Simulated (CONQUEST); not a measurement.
# Bi: 7 runs along one coordinate

System: Bi (Im-3m, 2 atoms in the cell).
Method: Kohn-Sham DFT of a periodic cell, PBE, PseudoDojo NC PBE, no spin polarisation (CONQUEST 1.3).

The 7 runs differ only in the geometry, by an even scaling of the cell at fixed fractional positions. The structure derives from a Materials Project entry.

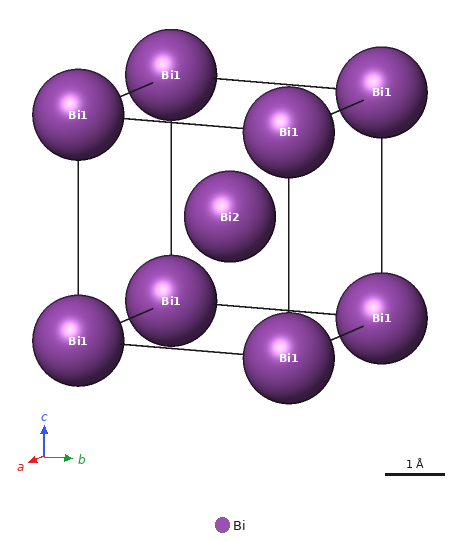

Figure 1. The structure of run 4 (spheres-only view of the cell of the calculation, seen slightly off an axis; atoms are numbered from 1 in the order of the input).

### Input of run 4
```
IO.Title Bi
IO.Coordinates coords.dat
IO.FractionalAtomicCoords T
IO.Iprint 2
IO.Iprint_init 1
General.NumberOfSpecies 1
General.PseudopotentialType hamann
AtomMove.TypeOfRun static
AtomMove.FullStress T
Grid.PointsAlongX 40
Grid.PointsAlongY 40
Grid.PointsAlongZ 40
DM.SolutionMethod diagon
Diag.MPMesh T
Diag.GammaCentred T
Diag.MPMeshX 7
Diag.MPMeshY 7
Diag.MPMeshZ 7
Diag.kT 0.00183747
minE.SCTolerance 1e-6
SC.MaxIters 100
IO.AtomChargeOutput T
%block ChemicalSpeciesLabel
1 208.980 Bi
%endblock
```

Command:
```bash
Conquest
```

Lattice vectors (Å) and fractional positions of run 4:
```
   3.962861    0.000000    0.000000
   0.000000    3.962861    0.000000
   0.000000    0.000000    3.962861
Bi  0.000000  0.000000  0.000000
Bi  0.500000  0.500000  0.500000
```

Run 2 has the same physical settings and fractional positions; its lattice vectors (Å) are:
```
   3.909302    0.000000    0.000000
   0.000000    3.909302    0.000000
   0.000000    0.000000    3.909302
```

### Results, with one run withheld

| run | volume per atom (Å³) | free energy per atom, from the lowest run given (meV) | pressure (GPa) |
| --- | --- | --- | --- |
| 1 | 29.250 | 61.04 | 7.08 |
| 2 | 29.872 | ? | ? |
| 3 | 30.495 | 20.56 | 3.72 |
| 4 | 31.117 | 9.19 | 2.27 |
| 5 | 31.739 | 2.24 | 1.29 |
| 6 | 32.362 | 0.00 | −0.07 |
| 7 | 32.984 | 1.90 | −1.01 |

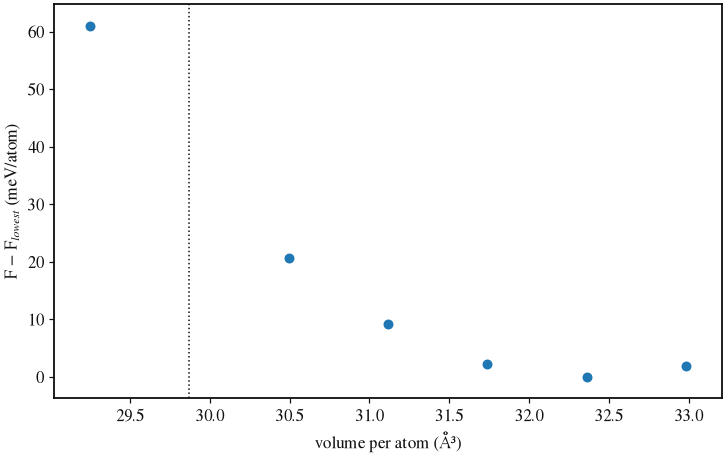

Figure 2. Free energy per atom of the runs given; the dotted line marks run 2.

Estimate the energy of run 2 from the others.

A cubic polynomial in V^(−2/3) (the Birch–Murnaghan form), fitted to the 6 runs given, misses them by at most 0.18 meV per atom. With x = V^(−2/3) − 0.10072 Å⁻², it reads F = 6.7393 + 5837.4 x + 1.2767e+06 x² + 1.1653e+06 x³ (meV per atom). At run 2 it gives 37.83 meV per atom, and the run itself gives 37.69. The slope of the fit gives a pressure −dF/dV of 5.17 GPa there, and the run prints 5.17 GPa. The fit has its minimum at 32.384 Å³ per atom, where V d²F/dV² gives 54.1 GPa: the bulk modulus at this level, since symmetry fixes the shape and the positions.

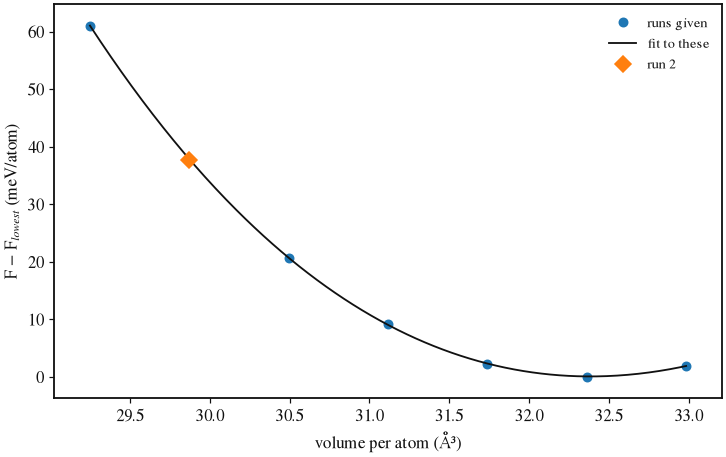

Figure 3. The fit and the withheld run.

### Some lines of the output (run 2)
```
[...]
      Using Fermi-Dirac smearing
          Free Energy (E-TS)               :      -164.074392816648924 Ha
          DFT Total Energy                 :      -164.071921011018219 Ha
          Free Energy (E-TS)               :      -164.072977268919061 Ha
          DFT Total Energy                 :      -164.072645083541602 Ha
          Free Energy (E-TS)               :      -164.072884372469105 Ha
          DFT Total Energy                 :      -164.072694314935006 Ha
          Free Energy (E-TS)               :      -164.072885742840072 Ha
          DFT Total Energy                 :      -164.072694388782452 Ha
          Free Energy (E-TS)               :      -164.072885379333542 Ha
          DFT Total Energy                 :      -164.072694024121375 Ha
      | Free Energy as E-TS      =      -164.072885379333542 Ha
      |* DFT total energy        =      -164.072694024121375 Ha
    force: Average pressure:      5.17485391 GPa
```

Notes: Spin–orbit coupling is left out, which matters for Bi. With a small basis of atomic orbitals these values can differ much from converged plane-wave results.

Cost: 7 timed runs behind this (PBE equation of state) needed 29 to 31 s of wall time each (median 30 s), on one thread of Intel Xeon Platinum 8223CL (Skylake/Cascade Lake). The hosts were shared with other jobs.
